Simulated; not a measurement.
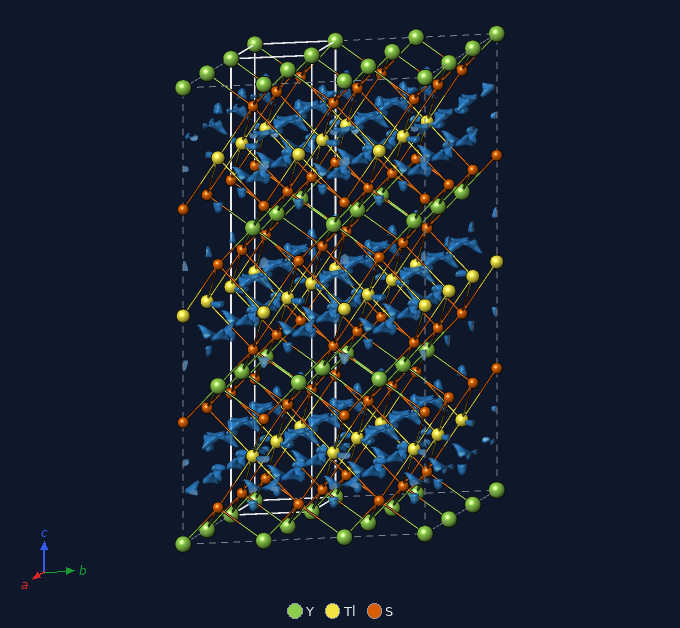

Bond-valence mismatch map for Mg2+ in YTlS$_{2}$ in space group R-3m: the blue surface encloses the points where |V − 2| < 0.6 v.u. (3×3×1 cells, view slightly off an axis). Pale faces close the region where the drawn box cuts it.

At each point the valence sum V of a Mg2+ ion is computed from the anions within 5 Å (s = exp((R0 − d)/b), R0 fitted to published crystal structures with b = 0.37 Å; R0: Mg2+–S 2.186 Å). Points too close to the other cations are excluded (2.4 Å from Y, 2.1 Å from Tl). Mg2+ is a guest here, not part of the formula. This is an empirical screen for pathways, not an energy calculation.

The cell is taken from the geometry relaxed with the program, DFT PBE+D3(BJ), scalar-relativistic, plane waves, PAW.

```yaml
crystal:
  lattice:
    - [3.97945, 0.00000, 0.00000]
    - [-1.98973, 3.44631, 0.00000]
    - [0.00000, 0.00000, 22.30386]
  atoms:
    - { symbol: Y, position: [0.00000, 0.00000, 0.00000] }
    - { symbol: Tl, position: [0.66667, 0.33333, 0.83333] }
    - { symbol: S, position: [0.00000, 0.00000, 0.73343] }
    - { symbol: S, position: [0.33333, 0.66667, 0.93324] }
    - { symbol: Y, position: [0.66667, 0.33333, 0.33333] }
    - { symbol: Tl, position: [0.33333, 0.66667, 0.16667] }
    - { symbol: S, position: [0.66667, 0.33333, 0.06676] }
    - { symbol: S, position: [0.00000, 0.00000, 0.26657] }
    - { symbol: Y, position: [0.33333, 0.66667, 0.66667] }
    - { symbol: Tl, position: [0.00000, 0.00000, 0.50000] }
    - { symbol: S, position: [0.33333, 0.66667, 0.40009] }
    - { symbol: S, position: [0.66667, 0.33333, 0.59991] }
```

> What pathways for Mg2+ does the map suggest at this level?

No path at this level: the regions are isolated pockets that do not connect across cells.

> At which mismatch do paths open?

No path opens below 1.4 v.u. These are grid estimates, good to about 0.1 v.u.

A run of the PBE+D3(BJ) cell relaxation behind this (4 atoms in its input) took 25 s of wall time on 4 threads of Intel Xeon Platinum 8488C (Sapphire Rapids), with a peak memory of 0.75 GiB. Command: `dft run input.yaml --threads 4 --pin off --max-ram 9216MiB --backend cpu --events-out ev --progress --plain --runs-dir out`. The host was shared, so the time is rough. The program was a development build.
